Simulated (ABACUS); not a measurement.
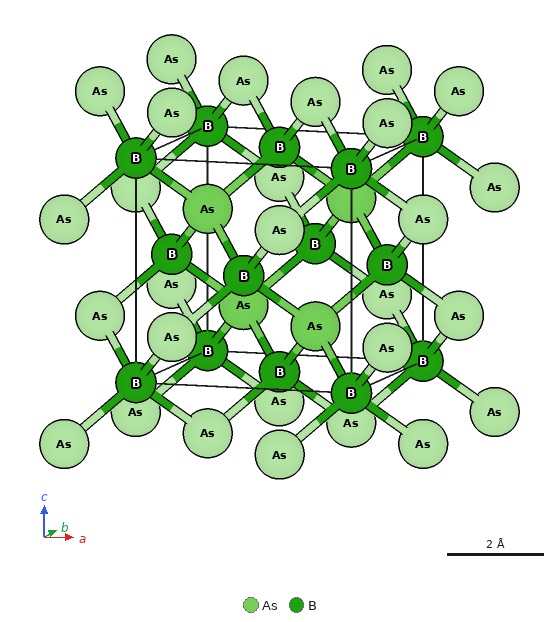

*The structure as given in the input (ball-and-stick view of the cell 4 times as large as that of the calculation, set on its symmetry axes, seen slightly off an axis; neighbours outside the cell are drawn fainter).*

# BAs: band-structure run

System: BAs (2 atoms in the cell).
Method: Kohn-Sham DFT of a periodic cell, RPBE, SPMS ONCV 1.0 PBE, no spin polarisation (ABACUS 3.10.1).

The structure derives from an entry of the Crystallography Open Database. It belongs to a series of runs on one base structure; here: bands on the converged density.

Input file
```
INPUT_PARAMETERS
suffix              BAs
calculation         nscf
basis_type          pw
pseudo_dir          ./
symmetry            -1
dft_functional      GGA_X_RPBE+GGA_C_PBE
ecutwfc             84.0
pseudo_rcut         10
nspin               1
nbands              19
ks_solver           dav
smearing_method     fd
smearing_sigma      0.00367493
scf_thr             1e-08
scf_nmax            100
mixing_type         broyden
mixing_beta         0.7
init_chg            file
pw_diag_thr         1e-07
out_band            1
kpar                4
```

File STRU
```
ATOMIC_SPECIES
As 74.9216 33_As_15_1.8_2.1_pbe_n_v1.0.upf
B 10.8100 05_B_3_1.5_1.7_pbe_n_v1.0.upf

LATTICE_CONSTANT
1.8897261246

LATTICE_VECTORS
-2.3885000000 0.0000000000 2.3885000000
0.0000000000 2.3885000000 2.3885000000
-2.3885000000 2.3885000000 0.0000000000

ATOMIC_POSITIONS
Direct

As
0.0
1
0.2500000000 0.2500000000 0.2500000000 1 1 1

B
0.0
1
0.0000000000 0.0000000000 0.0000000000 1 1 1
```

File KPT
```
K_POINTS
12
Line
0.00000000 0.00000000 0.00000000 10 // G
0.50000000 0.00000000 0.50000000 10 // X
0.50000000 0.25000000 0.75000000 10 // W
0.37500000 0.37500000 0.75000000 10 // K
0.00000000 0.00000000 0.00000000 10 // G
0.50000000 0.50000000 0.50000000 10 // L
0.62500000 0.25000000 0.62500000 10 // U
0.50000000 0.25000000 0.75000000 10 // W
0.50000000 0.50000000 0.50000000 10 // L
0.37500000 0.37500000 0.75000000 1 // K
0.62500000 0.25000000 0.62500000 10 // U
0.50000000 0.00000000 0.50000000 1 // X
```

Machine: 4 threads of AMD EPYC (Zen 5), 16 GiB of memory available, shared host.

Launched with:
```bash
OMP_NUM_THREADS=1 mpirun -np 4 abacus > log
```

Output
```
ABACUS v3.10.1

               Atomic-orbital Based Ab-initio Computation at UStc

 ------------------------------------------------------------------------------------

 READING GENERAL INFORMATION
                           global_out_dir = OUT.BAs/
                           global_in_card = INPUT
                               pseudo_dir = ./
                              orbital_dir =
                                    DSIZE = 4
                                    GSIZE = 1

 READING UNITCELL INFORMATION
                                    ntype = 2
                  lattice constant (Bohr) = 1.88973
              lattice constant (Angstrom) = 1

 READING ATOM TYPE 1
                               atom label = As
                      L=0, number of zeta = 1
                      L=1, number of zeta = 1
                      L=2, number of zeta = 1
             number of atom for this type = 1

 READING ATOM TYPE 2
                               atom label = B
                      L=0, number of zeta = 1
                      L=1, number of zeta = 1
                      L=2, number of zeta = 1
             number of atom for this type = 1

                        TOTAL ATOM NUMBER = 2
DIRECT COORDINATES
    atom                   x                   y                   z     mag                  vx                  vy                  vz
taud_As1            0.2500000000        0.2500000000        0.2500000000  0.0000        0.0000000000        0.0000000000        0.0000000000
taud_B1            0.0000000000        0.0000000000        0.0000000000  0.0000        0.0000000000        0.0000000000        0.0000000000

                          Volume (Bohr^3) = 183.909
                             Volume (A^3) = 27.2524

 Lattice vectors: (Cartesian coordinate: in unit of a_0)
              -2.3885                  +0             +2.3885
                   +0             +2.3885             +2.3885
              -2.3885             +2.3885                  +0
 Reciprocal vectors: (Cartesian coordinate: in unit of 2 pi/a_0)
            -0.209336           -0.209336           +0.209336
            +0.209336           +0.209336           +0.209336
            -0.209336           +0.209336           -0.209336
 The esolver type has been set to : ksdft_pw

                PAO radial cut off (Bohr) = 10

 Read in pseudopotential file is 33_As_15_1.8_2.1_pbe_n_v1.0.upf
                     pseudopotential type = NC
          exchange-correlation functional = PBE
                 nonlocal core correction = 1
                        valence electrons = 15
                                     lmax = 2
                           number of zeta = 3
                     number of projectors = 6
                           L of projector = 0
                           L of projector = 0
                           L of projector = 1
                           L of projector = 1
                           L of projector = 2
                           L of projector = 2
 XC functional updated to : GGA_X_RPBE+GGA_C_PBE
          exchange-correlation functional = GGA_X_RPBE+GGA_C_PBE
                PAO radial cut off (Bohr) = 10

 Read in pseudopotential file is 05_B_3_1.5_1.7_pbe_n_v1.0.upf
                     pseudopotential type = NC
          exchange-correlation functional = PBE
                 nonlocal core correction = 1
                        valence electrons = 3
                                     lmax = 1
                           number of zeta = 2
                     number of projectors = 4
                           L of projector = 0
                           L of projector = 0
                           L of projector = 1
                           L of projector = 1
 XC functional updated to : GGA_X_RPBE+GGA_C_PBE
          exchange-correlation functional = GGA_X_RPBE+GGA_C_PBE
     initial pseudo atomic orbital number = 13

 SETUP THE ELECTRONS NUMBER
            electron number of element As = 15
      total electron number of element As = 15
             electron number of element B = 3
       total electron number of element B = 3
            AUTOSET number of electrons:  = 18
                           occupied bands = 9
                                   NBANDS = 19
                                   NLOCAL = 18

%%%%%%%%%%%%%%%%%%%%%%%%%%%%%%%%%%%%%%%%%%%%%%%%%%%%%%%%%%%%%%%%%%%%%%%%%%%%%%%%%%%%%%%%%%%%%%%%%%%%%%%%%%
 Warning: the number of valence electrons in pseudopotential > 5 for As: [Ar] 3d10 4s2 4p3
 Pseudopotentials with additional electrons can yield (more) accurate outcomes, but may be less efficient.
 If you're confident that your chosen pseudopotential is appropriate, you can safely ignore this warning.
%%%%%%%%%%%%%%%%%%%%%%%%%%%%%%%%%%%%%%%%%%%%%%%%%%%%%%%%%%%%%%%%%%%%%%%%%%%%%%%%%%%%%%%%%%%%%%%%%%%%%%%%%%

 SETUP THE PLANE WAVE BASIS
 energy cutoff for charge/potential (unit:Ry) = 336
            fft grid for charge/potential = [ 40, 40, 40 ]
                        fft grid division = [ 1, 1, 1 ]
        big fft grid for charge/potential = [ 40, 40, 40 ]
                                     nbxx = 64000
                                     nrxx = 64000

 SETUP PLANE WAVES FOR CHARGE/POTENTIAL
                    number of plane waves = 19195
                         number of sticks = 955

 PARALLEL PW FOR CHARGE/POTENTIAL
     PROC   COLUMNS(POT)             PW
        1            955          19195
 --------------- sum -------------------
        1            955          19195
                            number of |g| = 234
                                  max |g| = 30.3246
                                  min |g| = 0

----------- Double Check Mixing Parameters Begin ------------
mixing_type: broyden
mixing_beta: 0.7
mixing_gg0: 1
mixing_gg0_min: 0.1
mixing_ndim: 8
----------- Double Check Mixing Parameters End ------------

 SETUP K-POINTS
                                    nspin = 1
                                   nkstot = 102
K-POINTS DIRECT COORDINATES
 KPOINTS    DIRECT_X    DIRECT_Y    DIRECT_Z  WEIGHT
       1  0.00000000  0.00000000  0.00000000  1.0000
       2  0.05000000  0.00000000  0.05000000  1.0000
       3  0.10000000  0.00000000  0.10000000  1.0000
       4  0.15000000  0.00000000  0.15000000  1.0000
       5  0.20000000  0.00000000  0.20000000  1.0000
       6  0.25000000  0.00000000  0.25000000  1.0000
       7  0.30000000  0.00000000  0.30000000  1.0000
       8  0.35000000  0.00000000  0.35000000  1.0000
       9  0.40000000  0.00000000  0.40000000  1.0000
      10  0.45000000  0.00000000  0.45000000  1.0000
      11  0.50000000  0.00000000  0.50000000  1.0000
      12  0.50000000  0.02500000  0.52500000  1.0000
      13  0.50000000  0.05000000  0.55000000  1.0000
      14  0.50000000  0.07500000  0.57500000  1.0000
      15  0.50000000  0.10000000  0.60000000  1.0000
      16  0.50000000  0.12500000  0.62500000  1.0000
      17  0.50000000  0.15000000  0.65000000  1.0000
      18  0.50000000  0.17500000  0.67500000  1.0000
      19  0.50000000  0.20000000  0.70000000  1.0000
      20  0.50000000  0.22500000  0.72500000  1.0000
      21  0.50000000  0.25000000  0.75000000  1.0000
      22  0.48750000  0.26250000  0.75000000  1.0000
      23  0.47500000  0.27500000  0.75000000  1.0000
      24  0.46250000  0.28750000  0.75000000  1.0000
      25  0.45000000  0.30000000  0.75000000  1.0000
      26  0.43750000  0.31250000  0.75000000  1.0000
      27  0.42500000  0.32500000  0.75000000  1.0000
      28  0.41250000  0.33750000  0.75000000  1.0000
      29  0.40000000  0.35000000  0.75000000  1.0000
      30  0.38750000  0.36250000  0.75000000  1.0000
[... 72 further k points ...]

           k-point number in this process = 26
       minimum distributed K point number = 25

[... K-POINTS CARTESIAN COORDINATES: 26 rows ...]

[... K-POINTS DIRECT COORDINATES: 26 rows ...]

 SETUP PLANE WAVES FOR WAVE FUNCTIONS
     energy cutoff for wavefunc (unit:Ry) = 84
              fft grid for wave functions = [ 40, 40, 40 ]
                    number of plane waves = 3119
                         number of sticks = 283

 PARALLEL PW FOR WAVE FUNCTIONS
     PROC   COLUMNS(POT)             PW
        1            283           3119
 --------------- sum -------------------
        1            283           3119

 SETUP NONLOCAL PSEUDOPOTENTIALS IN PLANE WAVE BASIS
 As non-local projectors:
 projector 1 L=0
 projector 2 L=0
 projector 3 L=1
 projector 4 L=1
 projector 5 L=2
 projector 6 L=2
 B non-local projectors:
 projector 1 L=0
 projector 2 L=0
 projector 3 L=1
 projector 4 L=1
      TOTAL NUMBER OF NONLOCAL PROJECTORS = 26

 Init Non-Local PseudoPotential table :
 Init Non-Local-Pseudopotential done.

                                     npwx = 2421

 Make real space PAO into reciprocal space.
       max mesh points in Pseudopotential = 1001
     dq(describe PAO in reciprocal space) = 0.01
                                    max q = 1104

 number of pseudo atomic orbitals for As is 3
WARNING: norm of atomic wavefunction # 3 of atomic type As is 0.99996, renormalized

 number of pseudo atomic orbitals for B is 2
WARNING: norm of atomic wavefunction # 2 of atomic type B is 0.999877, renormalized

 -------------------------------------------
 NONSELF-CONSISTENT
 -------------------------------------------
                                 init_chg = file
 try to read charge from file
 Read in the charge density: OUT.BAs//BAs-CHARGE-DENSITY.restart

 PW ALGORITHM --------------- ION=   1  ELEC=   1--------------------------------
 k(1/102) Iter steps (avg)=9 threshold=1e-07
 k(2/102) Iter steps (avg)=9 threshold=1e-07
 k(3/102) Iter steps (avg)=11 threshold=1e-07
 k(4/102) Iter steps (avg)=10 threshold=1e-07
 k(5/102) Iter steps (avg)=11 threshold=1e-07
 k(6/102) Iter steps (avg)=12 threshold=1e-07
 k(7/102) Iter steps (avg)=17 threshold=1e-07
 k(8/102) Iter steps (avg)=18 threshold=1e-07
 k(9/102) Iter steps (avg)=25 threshold=1e-07
 k(10/102) Iter steps (avg)=14 threshold=1e-07
 k(11/102) Iter steps (avg)=13 threshold=1e-07
 k(12/102) Iter steps (avg)=14 threshold=1e-07
 k(13/102) Iter steps (avg)=13 threshold=1e-07
 k(14/102) Iter steps (avg)=14 threshold=1e-07
 k(15/102) Iter steps (avg)=14 threshold=1e-07
 k(16/102) Iter steps (avg)=17 threshold=1e-07
 k(17/102) Iter steps (avg)=20 threshold=1e-07
 k(18/102) Iter steps (avg)=22 threshold=1e-07
 k(19/102) Iter steps (avg)=21 threshold=1e-07
 k(20/102) Iter steps (avg)=20 threshold=1e-07
 k(21/102) Iter steps (avg)=20 threshold=1e-07
 k(22/102) Iter steps (avg)=23 threshold=1e-07
 k(23/102) Iter steps (avg)=22 threshold=1e-07
 k(24/102) Iter steps (avg)=21 threshold=1e-07
 k(25/102) Iter steps (avg)=19 threshold=1e-07
 k(26/102) Iter steps (avg)=17 threshold=1e-07
[... levels at 26 k points of this process ...]

 Density error is 0.00000000000
                          Error Threshold = 1.00000000000e-07
----------------------------------------------------------
     Energy           Rydberg                 eV
----------------------------------------------------------
 E_KohnSham     -203.9229995382      -2774.5147469705
 E_KS(sigma->0) -203.9229995239      -2774.5147467768
 E_Harris       -203.9229995382      -2774.5147469705
 E_band         -14.5420663146       -197.8549625727
 E_one_elec     -84.6199255914       -1151.3131523791
 E_Hartree      51.3118573441        698.1336348428
 E_xc           -43.7728085084       -595.5596131775
 E_Ewald        -126.8421227540      -1725.7756158693
 E_entropy(-TS) -0.0000000285        -0.0000003872
 E_descf        0.0000000000         0.0000000000
 E_exx          0.0000000000         0.0000000000
 E_Fermi        0.9301016002         12.6546814822
----------------------------------------------------------

 charge density convergence is achieved
 final etot is -2774.5147470 eV
 EFERMI = 12.654681482 eV

 STATE ENERGY(eV) AND OCCUPATIONS    NSPIN == 1
 1/26 kpoint (Cartesian) = 0.0000 0.0000 0.0000 (2421 pws)
       1       -24.1238      0.0196078
       2       -24.1238      0.0196078
       3       -24.1238      0.0196078
       4       -24.1053      0.0196078
       5       -24.1053      0.0196078
       6       -3.36797      0.0196078
       7        12.0006      0.0196078
       8        12.0006      0.0196078
       9        12.0006      0.0196078
      10        15.3165    1.48756e-25
      11        15.3165    1.48756e-25
      12        15.3165    1.48756e-25
      13        16.7304    7.78143e-38
      14        21.7375    2.51230e-81
      15        25.1430        0.00000
      16        25.1430        0.00000
      17        26.5339        0.00000
      18        26.5339        0.00000
      19        26.5339        0.00000

 2/26 kpoint (Cartesian) = -0.020934 0.0000 0.0000 (2413 pws)
       1       -24.1239      0.0196078
       2       -24.1234      0.0196078
       3       -24.1234      0.0196078
       4       -24.1055      0.0196078
       5       -24.1052      0.0196078
       6       -3.31308      0.0196078
       7        11.7224      0.0196078
       8        11.7465      0.0196078
       9        11.7465      0.0196078
      10        15.1563    3.66219e-24
      11        15.6312    2.74403e-28
      12        15.6312    2.74403e-28
      13        16.9925    4.11604e-40
      14        21.9644    2.68626e-83
      15        24.1121        0.00000
      16        25.2045        0.00000
      17        26.6534        0.00000
      18        26.6534        0.00000
      19        27.4255        0.00000

 3/26 kpoint (Cartesian) = -0.041867 0.0000 0.0000 (2381 pws)
       1       -24.1243      0.0196078
       2       -24.1223      0.0196078
       3       -24.1223      0.0196078
       4       -24.1058      0.0196078
       5       -24.1048      0.0196078
       6       -3.14887      0.0196078
       7        11.0129      0.0196078
       8        11.1734      0.0196078
       9        11.1734      0.0196078
      10        14.8149    3.38282e-21
      11        16.3843    7.89365e-35
      12        16.3843    7.89365e-35
      13        17.4910    1.92580e-44
      14        22.5980    8.43077e-89
      15        22.7759        0.00000
      16        25.3889        0.00000
      17        27.0128        0.00000
      18        27.0128        0.00000
      19        28.4257        0.00000

 4/26 kpoint (Cartesian) = -0.062801 0.0000 0.0000 (2385 pws)
       1       -24.1248      0.0196078
       2       -24.1206      0.0196078
       3       -24.1206      0.0196078
       4       -24.1064      0.0196078
       5       -24.1041      0.0196078
       6       -2.87676      0.0196078
       7        10.0710      0.0196078
       8        10.5156      0.0196078
       9        10.5156      0.0196078
      10        14.4219    8.75447e-18
      11        17.3361    4.26473e-43
      12        17.3361    4.26473e-43
      13        17.7449    1.20162e-46
      14        21.9030    9.16707e-83
      15        23.5493        0.00000
      16        25.6963        0.00000
      17        27.6130        0.00000
      18        27.6130        0.00000
      19        29.2181        0.00000

 5/26 kpoint (Cartesian) = -0.083735 0.0000 0.0000 (2385 pws)
       1       -24.1255      0.0196078
       2       -24.1185      0.0196078
       3       -24.1185      0.0196078
       4       -24.1072      0.0196078
       5       -24.1033      0.0196078
       6       -2.49947      0.0196078
       7        9.01813      0.0196078
       8        9.87909      0.0196078
       9        9.87909      0.0196078
      10        14.0395    1.83772e-14
      11        17.3825    1.68556e-43
      12        18.3731    4.19868e-52
      13        18.3731    4.19868e-52
      14        21.8407    3.19135e-82
      15        24.7034        0.00000
      16        26.1268        0.00000
      17        28.4529        0.00000
      18        28.4529        0.00000
      19        30.0111        0.00000

 6/26 kpoint (Cartesian) = -0.10467 0.0000 0.0000 (2413 pws)
       1       -24.1263      0.0196078
       2       -24.1162      0.0196078
       3       -24.1162      0.0196078
       4       -24.1080      0.0196078
       5       -24.1024      0.0196078
       6       -2.02166      0.0196078
       7        7.91598      0.0196078
       8        9.30821      0.0196078
       9        9.30821      0.0196078
      10        13.7072    1.41456e-11
      11        16.5930    1.21444e-36
      12        19.4416    2.19658e-61
      13        19.4416    2.19658e-61
      14        22.3626    9.34352e-87
      15        25.9566        0.00000
      16        26.6805        0.00000
      17        29.5239        0.00000
      18        29.5239        0.00000
      19        30.9402        0.00000

[... levels at 20 further k points ...]

 --------------------------------------------
 !FINAL_ETOT_IS -2774.514746970464 eV
 --------------------------------------------

 Output bands in file: OUT.BAs/BANDS_1.dat
```

Results in brief

```json
{"quantity": "outcome", "value": "converged"}
{"quantity": "space group (tolerance 0.01 Å)", "value": "F-43m (216)"}
{"quantity": "electrons treated", "value": "18"}
{"quantity": "Fermi energy of the self-consistent step", "value": "12.608 eV"}
{"quantity": "gap on the band path", "value": "1.24 eV"}
{"quantity": "wall time", "value": "3.6 s (CPU time 14 s)"}
{"quantity": "peak memory", "value": "0.36 GiB"}
```
